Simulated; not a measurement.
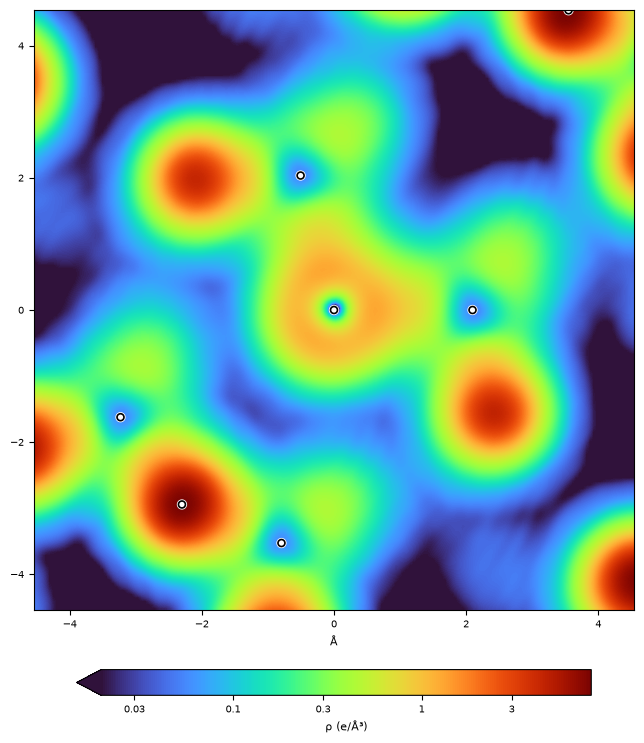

A point defect in SiO2, in a 48-site supercell (relaxed): valence pseudo-density, on a plane through the defect site (centre) and two of its neighbours; periodic copies of the defect may show near the edges. Circles mark nuclei.

Host space group I-42d; k mesh 2×2×2, Gaussian smearing of 0.05 eV; spin-polarised. Periodic copies of the defect are only 9.5 Å apart, so its states may overlap. The defect started at one place with small seeded moments; other sites and spin states weren't tried.

Level of theory: DFT PBE, scalar-relativistic, plane waves, PAW.

Which defect is it: S on an oxygen site, interstitial H or an oxygen vacancy?

Answer. S on an oxygen site: the site holds an atom whose density differs from that of its host twins. Counted by group, the number of valence electrons is unchanged (the map also holds any semicore shells that the PAW files keep).

Time and hardware: 3 timed runs behind this (inputs of 48 atoms) took 15 s to 6.8 min of wall time each, on 4 threads of Arm Neoverse N1. The machines were shared, and the program was a development build.
